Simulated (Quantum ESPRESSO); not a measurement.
**Run report: TaTi, band-structure run**

TaTi (Cmmm, 2 atoms in the cell), computed with Kohn-Sham DFT of a periodic cell, PBEsol, GBRV 1.5 PBEsol, no spin polarisation (Quantum ESPRESSO 7.5).

The structure derives from a Materials Project entry.

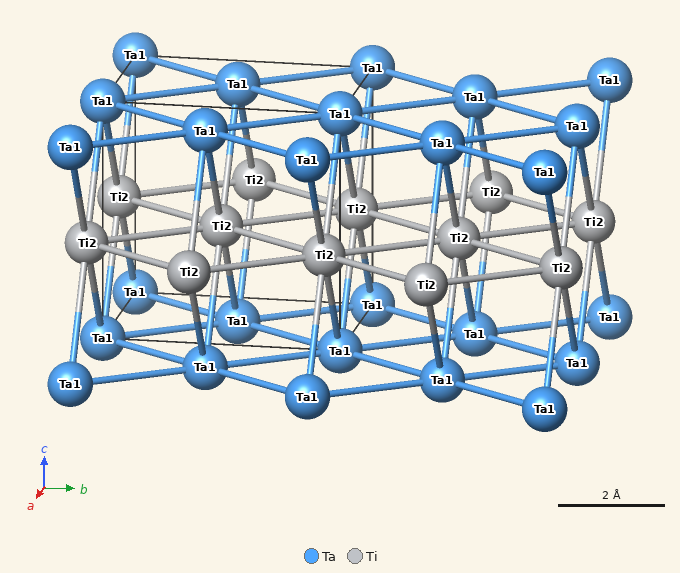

*The structure (ball-and-stick view of the cell 2 times as large as that of the calculation, set on its symmetry axes, repeated 2 × 2 × 1, seen slightly off an axis; atoms are numbered from 1 in the order of the input). An atom can appear more than once, as a periodic image.*

Near neighbours in the periodic cell (some may lie outside the picture): Ta has 4 Ta at 2.82 Å and 4 Ti at 2.86 Å; Ti has 4 Ta at 2.86 Å and 4 Ti at 2.82 Å.

Key numbers

- outcome: converged
- space group (tolerance 0.01 Å): Cmmm (65)
- electrons treated: 25
- free energy: −3549.5946 eV
- Fermi energy: 15.894 eV
- gap on the k-point mesh: none (metallic)
- pressure: −4.41 GPa
- largest force (length of the vector): under 0.001 eV/Å
- hardware: 2 threads of AMD EPYC (Zen 5), 32 GiB of memory available, shared host
- wall time: 29 s (CPU time 57 s)
- peak memory: 0.42 GiB

Notes

Further notes kept with the run: cdiaghg (71): S matrix not positive definite; S matrix not positive definite. Notes on the run: negative rho. Spin–orbit coupling is left out, which matters for Ta.

Input
```
&CONTROL
  calculation = 'scf'
  prefix = 'pwscf'
  outdir = './tmp'
  pseudo_dir = './pseudo'
  tprnfor = .true.
  tstress = .true.
  disk_io = 'low'
/
&SYSTEM
  ibrav = 0
  celldm(1) = 8
  nat = 2
  ntyp = 2
  ecutwfc = 56
  ecutrho = 448
  nbnd = 19
  occupations = 'smearing'
  smearing = 'fd'
  degauss = 0.00367493
/
&ELECTRONS
  conv_thr = 4d-10
  electron_maxstep = 120
  mixing_beta = 0.5
/
ATOMIC_SPECIES
Ta   180.9479 ta_pbesol_v1.uspp.F.UPF
Ti    47.8670 ti_pbesol_v1.4.uspp.F.UPF
CELL_PARAMETERS alat
  0.3857109776642  -0.5427039852301   0.0000000000000
  0.3857109776642   0.5427039852301   0.0000000000000
  0.0000000000000   0.0000000000000   1.1064650445753
ATOMIC_POSITIONS crystal
Ta     0.0000000000    0.0000000000    0.0000000000
Ti     0.5000000000    0.5000000000    0.5000000000
K_POINTS automatic
10 10 6 0 0 0
```

File bands_first_try.in
```
&CONTROL
  calculation = 'bands'
  prefix = 'pwscf'
  outdir = './tmp'
  pseudo_dir = './pseudo'
  disk_io = 'low'
  verbosity = 'high'
/
&SYSTEM
  ibrav = 0
  celldm(1) = 8
  nat = 2
  ntyp = 2
  ecutwfc = 56
  ecutrho = 448
  nbnd = 19
  occupations = 'smearing'
  smearing = 'fd'
  degauss = 0.00367493
/
&ELECTRONS
  conv_thr = 1d-08
  electron_maxstep = 120
  mixing_beta = 0.5
  diago_full_acc = .true.
  startingwfc = 'random'
/
ATOMIC_SPECIES
Ta   180.9479 ta_pbesol_v1.uspp.F.UPF
Ti    47.8670 ti_pbesol_v1.4.uspp.F.UPF
CELL_PARAMETERS alat
  0.3857109776642  -0.5427039852301   0.0000000000000
  0.3857109776642   0.5427039852301   0.0000000000000
  0.0000000000000   0.0000000000000   1.1064650445753
ATOMIC_POSITIONS crystal
Ta     0.0000000000    0.0000000000    0.0000000000
Ti     0.5000000000    0.5000000000    0.5000000000
K_POINTS crystal
60
 0.0000000000  0.0000000000  0.0000000000 1
 0.0537544275  0.0537544275  0.0000000000 1
 0.1075088550  0.1075088550  0.0000000000 1
 0.1612632824  0.1612632824  0.0000000000 1
 0.2150177099  0.2150177099  0.0000000000 1
 0.2687721374  0.2687721374  0.0000000000 1
 0.3225265649  0.3225265649  0.0000000000 1
 0.3762809924  0.3762809924  0.0000000000 1
 0.2822107443  0.4072107443  0.0000000000 1
 0.1881404962  0.4381404962  0.0000000000 1
 0.0940702481  0.4690702481  0.0000000000 1
 0.0000000000  0.5000000000  0.0000000000 1
 0.0000000000  0.5000000000  0.1666666667 1
 0.0000000000  0.5000000000  0.3333333333 1
 0.0000000000  0.5000000000  0.5000000000 1
 0.0940702481  0.4690702481  0.5000000000 1
 0.1881404962  0.4381404962  0.5000000000 1
 0.2822107443  0.4072107443  0.5000000000 1
 0.3762809924  0.3762809924  0.5000000000 1
 0.3292458683  0.3292458683  0.5000000000 1
 0.2822107443  0.2822107443  0.5000000000 1
 0.2351756202  0.2351756202  0.5000000000 1
 0.1881404962  0.1881404962  0.5000000000 1
 0.1411053721  0.1411053721  0.5000000000 1
 0.0940702481  0.0940702481  0.5000000000 1
 0.0470351240  0.0470351240  0.5000000000 1
 0.0000000000  0.0000000000  0.5000000000 1
 0.0000000000  0.0000000000  0.3333333333 1
 0.0000000000  0.0000000000  0.1666666667 1
 0.0000000000  0.0000000000  0.0000000000 1
-0.0714285714  0.0714285714  0.0000000000 1
-0.1428571429  0.1428571429  0.0000000000 1
-0.2142857143  0.2142857143  0.0000000000 1
-0.2857142857  0.2857142857  0.0000000000 1
-0.3571428571  0.3571428571  0.0000000000 1
-0.4285714286  0.4285714286  0.0000000000 1
-0.5000000000  0.5000000000  0.0000000000 1
-0.4381404962  0.5618595038  0.0000000000 1
-0.3762809924  0.6237190076  0.0000000000 1
-0.3762809924  0.6237190076  0.1250000000 1
-0.3762809924  0.6237190076  0.2500000000 1
-0.3762809924  0.6237190076  0.3750000000 1
-0.3762809924  0.6237190076  0.5000000000 1
-0.4381404962  0.5618595038  0.5000000000 1
-0.5000000000  0.5000000000  0.5000000000 1
-0.5000000000  0.5000000000  0.3750000000 1
-0.5000000000  0.5000000000  0.2500000000 1
-0.5000000000  0.5000000000  0.1250000000 1
-0.5000000000  0.5000000000  0.0000000000 1
 0.0000000000  0.0000000000  0.5000000000 1
-0.0500000000  0.0500000000  0.5000000000 1
-0.1000000000  0.1000000000  0.5000000000 1
-0.1500000000  0.1500000000  0.5000000000 1
-0.2000000000  0.2000000000  0.5000000000 1
-0.2500000000  0.2500000000  0.5000000000 1
-0.3000000000  0.3000000000  0.5000000000 1
-0.3500000000  0.3500000000  0.5000000000 1
-0.4000000000  0.4000000000  0.5000000000 1
-0.4500000000  0.4500000000  0.5000000000 1
-0.5000000000  0.5000000000  0.5000000000 1
```

File bands.in
```
&CONTROL
  calculation = 'bands'
  prefix = 'pwscf'
  outdir = './tmp'
  pseudo_dir = './pseudo'
  disk_io = 'low'
  verbosity = 'high'
/
&SYSTEM
  ibrav = 0
  celldm(1) = 8
  nat = 2
  ntyp = 2
  ecutwfc = 56
  ecutrho = 448
  nbnd = 19
  occupations = 'smearing'
  smearing = 'fd'
  degauss = 0.00367493
/
&ELECTRONS
  conv_thr = 1d-08
  electron_maxstep = 120
  mixing_beta = 0.5
  diago_full_acc = .true.
/
ATOMIC_SPECIES
Ta   180.9479 ta_pbesol_v1.uspp.F.UPF
Ti    47.8670 ti_pbesol_v1.4.uspp.F.UPF
CELL_PARAMETERS alat
  0.3857109776642  -0.5427039852301   0.0000000000000
  0.3857109776642   0.5427039852301   0.0000000000000
  0.0000000000000   0.0000000000000   1.1064650445753
ATOMIC_POSITIONS crystal
Ta     0.0000000000    0.0000000000    0.0000000000
Ti     0.5000000000    0.5000000000    0.5000000000
K_POINTS crystal
60
 0.0000000000  0.0000000000  0.0000000000 1
 0.0537544275  0.0537544275  0.0000000000 1
 0.1075088550  0.1075088550  0.0000000000 1
 0.1612632824  0.1612632824  0.0000000000 1
 0.2150177099  0.2150177099  0.0000000000 1
 0.2687721374  0.2687721374  0.0000000000 1
 0.3225265649  0.3225265649  0.0000000000 1
 0.3762809924  0.3762809924  0.0000000000 1
 0.2822107443  0.4072107443  0.0000000000 1
 0.1881404962  0.4381404962  0.0000000000 1
 0.0940702481  0.4690702481  0.0000000000 1
 0.0000000000  0.5000000000  0.0000000000 1
 0.0000000000  0.5000000000  0.1666666667 1
 0.0000000000  0.5000000000  0.3333333333 1
 0.0000000000  0.5000000000  0.5000000000 1
 0.0940702481  0.4690702481  0.5000000000 1
 0.1881404962  0.4381404962  0.5000000000 1
 0.2822107443  0.4072107443  0.5000000000 1
 0.3762809924  0.3762809924  0.5000000000 1
 0.3292458683  0.3292458683  0.5000000000 1
 0.2822107443  0.2822107443  0.5000000000 1
 0.2351756202  0.2351756202  0.5000000000 1
 0.1881404962  0.1881404962  0.5000000000 1
 0.1411053721  0.1411053721  0.5000000000 1
 0.0940702481  0.0940702481  0.5000000000 1
 0.0470351240  0.0470351240  0.5000000000 1
 0.0000000000  0.0000000000  0.5000000000 1
 0.0000000000  0.0000000000  0.3333333333 1
 0.0000000000  0.0000000000  0.1666666667 1
 0.0000000000  0.0000000000  0.0000000000 1
-0.0714285714  0.0714285714  0.0000000000 1
-0.1428571429  0.1428571429  0.0000000000 1
-0.2142857143  0.2142857143  0.0000000000 1
-0.2857142857  0.2857142857  0.0000000000 1
-0.3571428571  0.3571428571  0.0000000000 1
-0.4285714286  0.4285714286  0.0000000000 1
-0.5000000000  0.5000000000  0.0000000000 1
-0.4381404962  0.5618595038  0.0000000000 1
-0.3762809924  0.6237190076  0.0000000000 1
-0.3762809924  0.6237190076  0.1250000000 1
-0.3762809924  0.6237190076  0.2500000000 1
-0.3762809924  0.6237190076  0.3750000000 1
-0.3762809924  0.6237190076  0.5000000000 1
-0.4381404962  0.5618595038  0.5000000000 1
-0.5000000000  0.5000000000  0.5000000000 1
-0.5000000000  0.5000000000  0.3750000000 1
-0.5000000000  0.5000000000  0.2500000000 1
-0.5000000000  0.5000000000  0.1250000000 1
-0.5000000000  0.5000000000  0.0000000000 1
 0.0000000000  0.0000000000  0.5000000000 1
-0.0500000000  0.0500000000  0.5000000000 1
-0.1000000000  0.1000000000  0.5000000000 1
-0.1500000000  0.1500000000  0.5000000000 1
-0.2000000000  0.2000000000  0.5000000000 1
-0.2500000000  0.2500000000  0.5000000000 1
-0.3000000000  0.3000000000  0.5000000000 1
-0.3500000000  0.3500000000  0.5000000000 1
-0.4000000000  0.4000000000  0.5000000000 1
-0.4500000000  0.4500000000  0.5000000000 1
-0.5000000000  0.5000000000  0.5000000000 1
```

Command:
```bash
OMP_NUM_THREADS=1 mpirun -n 2 pw.x -nk 2 -in pw.in > pw.out
OMP_NUM_THREADS=1 mpirun -n 2 pw.x -nk 2 -in bands_first_try.in > bands_first_try.out
OMP_NUM_THREADS=1 mpirun -n 2 pw.x -nk 2 -in bands.in > bands.out
```

The program's output
```
This program is part of the open-source Quantum ESPRESSO suite
     for quantum simulation of materials; please cite
         "P. Giannozzi et al., J. Phys.:Condens. Matter 21 395502 (2009);
         "P. Giannozzi et al., J. Phys.:Condens. Matter 29 465901 (2017);
         "P. Giannozzi et al., J. Chem. Phys. 152 154105 (2020);
          URL
     in publications or presentations arising from this work. More details at

     Message from routine setup:
     using ibrav=0 with symmetry is DISCOURAGED, use correct ibrav instead

     K-points division:     npool     =       2
     Subspace diagonalization in iterative solution of the eigenvalue problem:
     a serial algorithm will be used

     G-vector sticks info
     --------------------
     sticks:   dense  smooth     PW     G-vecs:    dense   smooth      PW
     Sum         945     475    159                37935    13437    2503

     Using Slab Decomposition

     bravais-lattice index     =            0
     lattice parameter (alat)  =       8.0000  a.u.
     unit-cell volume          =     237.1716 (a.u.)^3
     number of atoms/cell      =            2
     number of atomic types    =            2
     number of electrons       =        25.00
     number of Kohn-Sham states=           19
     kinetic-energy cutoff     =      56.0000  Ry
     charge density cutoff     =     448.0000  Ry
     scf convergence threshold =      4.0E-10
     mixing beta               =       0.5000
     number of iterations used =            8  plain     mixing
     Exchange-correlation= SLA  PW   PSX  PSC
                           (   1   4  10   8   0   0   0)

     celldm(1)=   8.000000  celldm(2)=   0.000000  celldm(3)=   0.000000
     celldm(4)=   0.000000  celldm(5)=   0.000000  celldm(6)=   0.000000

     crystal axes: (cart. coord. in units of alat)
               a(1) = (   0.385711  -0.542704   0.000000 )
               a(2) = (   0.385711   0.542704   0.000000 )
               a(3) = (   0.000000   0.000000   1.106465 )

     reciprocal axes: (cart. coord. in units 2 pi/alat)
               b(1) = (  1.296307 -0.921313  0.000000 )
               b(2) = (  1.296307  0.921313 -0.000000 )
               b(3) = ( -0.000000  0.000000  0.903779 )

     PseudoPot. # 1 for Ta read from file:
     ta_pbesol_v1.uspp.F.UPF
     Pseudo is Ultrasoft + core correction, Zval = 13.0
     Generated by new atomic code, or converted to UPF format
     Using radial grid of  921 points,  7 beta functions with:
                l(1) =   0
                l(2) =   0
                l(3) =   1
                l(4) =   1
                l(5) =   2
                l(6) =   2
                l(7) =   3
     Q(r) pseudized with  6 coefficients,  rinner =    1.300   1.300   1.300
                                                       1.300   1.300   1.300
                                                       1.300

     PseudoPot. # 2 for Ti read from file:
     ti_pbesol_v1.4.uspp.F.UPF
     Pseudo is Ultrasoft + core correction, Zval = 12.0
     Generated by new atomic code, or converted to UPF format
     Using radial grid of  851 points,  6 beta functions with:
                l(1) =   0
                l(2) =   0
                l(3) =   1
                l(4) =   1
                l(5) =   2
                l(6) =   2
     Q(r) pseudized with  6 coefficients,  rinner =    1.000   1.000   1.000
                                                       1.000   1.000

     atomic species   valence    mass     pseudopotential
     Ta               13.00   180.94790     Ta( 1.00)
     Ti               12.00    47.86700     Ti( 1.00)

      8 Sym. Ops., with inversion, found

   Cartesian axes

     site n.     atom                  positions (alat units)
         1        Ta     tau(   1) = (   0.0000000   0.0000000   0.0000000  )
         2        Ti     tau(   2) = (   0.3857110   0.0000000   0.5532325  )

     number of k points=   124  Fermi-Dirac smearing, width (Ry)=  0.0037

     Number of k-points >= 100: set verbosity='high' to print them.

     Dense  grid:    37935 G-vectors     FFT dimensions: (  36,  36,  60)

     Smooth grid:    13437 G-vectors     FFT dimensions: (  25,  25,  45)

     Check: negative core charge=   -0.000002

     Initial potential from superposition of free atoms

     starting charge      23.9989, renormalised to      25.0000

     negative rho (up, down):  9.805E-02 0.000E+00
     Starting wfcs are   23 randomized atomic wfcs

     Self-consistent Calculation

     iteration #  1     ecut=    56.00 Ry     beta= 0.50
     Davidson diagonalization with overlap
     ethr =  1.00E-02,  avg # of iterations =  2.5

     negative rho (up, down):  9.665E-02 0.000E+00

     total energy              =    -258.44144938 Ry
     estimated scf accuracy    <       4.23879438 Ry

     iteration #  2     ecut=    56.00 Ry     beta= 0.50
     Davidson diagonalization with overlap
     ethr =  1.00E-02,  avg # of iterations =  4.7

     negative rho (up, down):  9.754E-02 0.000E+00

     total energy              =    -260.33731153 Ry
     estimated scf accuracy    <      12.82259200 Ry

     iteration #  3     ecut=    56.00 Ry     beta= 0.50
     Davidson diagonalization with overlap
     ethr =  1.00E-02,  avg # of iterations =  2.7

     negative rho (up, down):  9.753E-02 0.000E+00

     total energy              =    -261.18538807 Ry
     estimated scf accuracy    <       1.95273422 Ry

     iteration #  4     ecut=    56.00 Ry     beta= 0.50
     Davidson diagonalization with overlap
     ethr =  7.81E-03,  avg # of iterations =  1.0

     negative rho (up, down):  9.786E-02 0.000E+00

     total energy              =    -260.89088806 Ry
     estimated scf accuracy    <       2.09163200 Ry

     iteration #  5     ecut=    56.00 Ry     beta= 0.50
     Davidson diagonalization with overlap
     ethr =  7.81E-03,  avg # of iterations =  1.5

     negative rho (up, down):  9.845E-02 0.000E+00

     total energy              =    -260.77244310 Ry
     estimated scf accuracy    <       0.53037918 Ry

     iteration #  6     ecut=    56.00 Ry     beta= 0.50
     Davidson diagonalization with overlap
     ethr =  2.12E-03,  avg # of iterations =  3.5

     negative rho (up, down):  9.830E-02 0.000E+00

     total energy              =    -260.84184436 Ry
     estimated scf accuracy    <       0.86877927 Ry

     iteration #  7     ecut=    56.00 Ry     beta= 0.50
     Davidson diagonalization with overlap
     ethr =  2.12E-03,  avg # of iterations =  1.0

     negative rho (up, down):  9.842E-02 0.000E+00

     total energy              =    -260.88970435 Ry
     estimated scf accuracy    <       0.00799039 Ry

     iteration #  8     ecut=    56.00 Ry     beta= 0.50
     Davidson diagonalization with overlap
     ethr =  3.20E-05,  avg # of iterations =  4.5

     negative rho (up, down):  9.842E-02 0.000E+00

     total energy              =    -260.88846611 Ry
     estimated scf accuracy    <       0.00708036 Ry

     iteration #  9     ecut=    56.00 Ry     beta= 0.50
     Davidson diagonalization with overlap
     ethr =  2.83E-05,  avg # of iterations =  2.2

     negative rho (up, down):  9.848E-02 0.000E+00

     total energy              =    -260.89057245 Ry
     estimated scf accuracy    <       0.02565080 Ry

     iteration # 10     ecut=    56.00 Ry     beta= 0.50
     Davidson diagonalization with overlap
     ethr =  2.83E-05,  avg # of iterations =  1.0

     negative rho (up, down):  9.855E-02 0.000E+00

     total energy              =    -260.89009068 Ry
     estimated scf accuracy    <       0.00708300 Ry

     iteration # 11     ecut=    56.00 Ry     beta= 0.50
     Davidson diagonalization with overlap
     ethr =  2.83E-05,  avg # of iterations =  1.2

     negative rho (up, down):  9.854E-02 0.000E+00

     total energy              =    -260.89033761 Ry
     estimated scf accuracy    <       0.00032631 Ry

     iteration # 12     ecut=    56.00 Ry     beta= 0.50
     Davidson diagonalization with overlap
     ethr =  1.31E-06,  avg # of iterations =  2.2

     negative rho (up, down):  9.854E-02 0.000E+00

     total energy              =    -260.89038315 Ry
     estimated scf accuracy    <       0.00012679 Ry

     iteration # 13     ecut=    56.00 Ry     beta= 0.50
     Davidson diagonalization with overlap
     ethr =  5.07E-07,  avg # of iterations =  1.1

     negative rho (up, down):  9.854E-02 0.000E+00

     total energy              =    -260.89039466 Ry
     estimated scf accuracy    <       0.00000280 Ry

     iteration # 14     ecut=    56.00 Ry     beta= 0.50
     Davidson diagonalization with overlap
     ethr =  1.12E-08,  avg # of iterations =  2.3

     negative rho (up, down):  9.853E-02 0.000E+00

     total energy              =    -260.89039403 Ry
     estimated scf accuracy    <       0.00000554 Ry

     iteration # 15     ecut=    56.00 Ry     beta= 0.50
     Davidson diagonalization with overlap
     ethr =  1.12E-08,  avg # of iterations =  1.2

     negative rho (up, down):  9.853E-02 0.000E+00

     total energy              =    -260.89039446 Ry
     estimated scf accuracy    <       0.00000002 Ry

     iteration # 16     ecut=    56.00 Ry     beta= 0.50
     Davidson diagonalization with overlap
     ethr =  7.68E-11,  avg # of iterations =  3.7

     negative rho (up, down):  9.853E-02 0.000E+00

     total energy              =    -260.89039447 Ry
     estimated scf accuracy    <          4.8E-09 Ry

     iteration # 17     ecut=    56.00 Ry     beta= 0.50
     Davidson diagonalization with overlap
     ethr =  1.92E-11,  avg # of iterations =  1.8

     negative rho (up, down):  9.853E-02 0.000E+00

     End of self-consistent calculation

     Number of k-points >= 100: set verbosity='high' to print the bands.

     the Fermi energy is    15.8940 ev

!    total energy              =    -260.89039447 Ry
     estimated scf accuracy    <          2.9E-11 Ry
     smearing contrib. (-TS)   =      -0.00251035 Ry
     internal energy E=F+TS    =    -260.88788412 Ry

     The total energy is F=E-TS. E is the sum of the following terms:
     one-electron contribution =     -55.29202489 Ry
     hartree contribution      =      38.12717309 Ry
     xc contribution           =     -59.88723943 Ry
     ewald contribution        =    -183.83579288 Ry

     convergence has been achieved in  17 iterations

     negative rho (up, down):  9.853E-02 0.000E+00

     Forces acting on atoms (cartesian axes, Ry/au):

     atom    1 type  1   force =     0.00000000    0.00000000    0.00000000
     atom    2 type  2   force =     0.00000000    0.00000000    0.00000000

     Total force =     0.000000     Total SCF correction =     0.000000

     Computing stress (Cartesian axis) and pressure

     negative rho (up, down):  9.853E-02 0.000E+00
          total   stress  (Ry/bohr**3)                   (kbar)     P=      -44.11
  -0.00030958   0.00000000   0.00000000          -45.54        0.00        0.00
  -0.00000000  -0.00022522   0.00000000           -0.00      -33.13        0.00
   0.00000000   0.00000000  -0.00036469            0.00        0.00      -53.65

=------------------------------------------------------------------------------=
   JOB DONE.
=------------------------------------------------------------------------------=
```

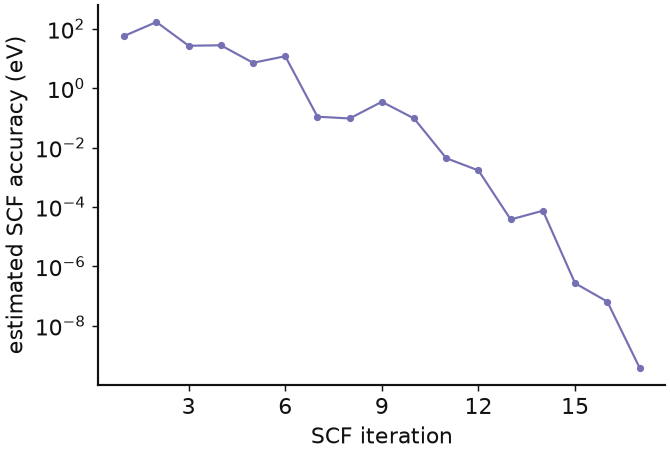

*Convergence of the self-consistent field: estimated SCF accuracy against the iteration.*

The field takes 17 iterations in all.
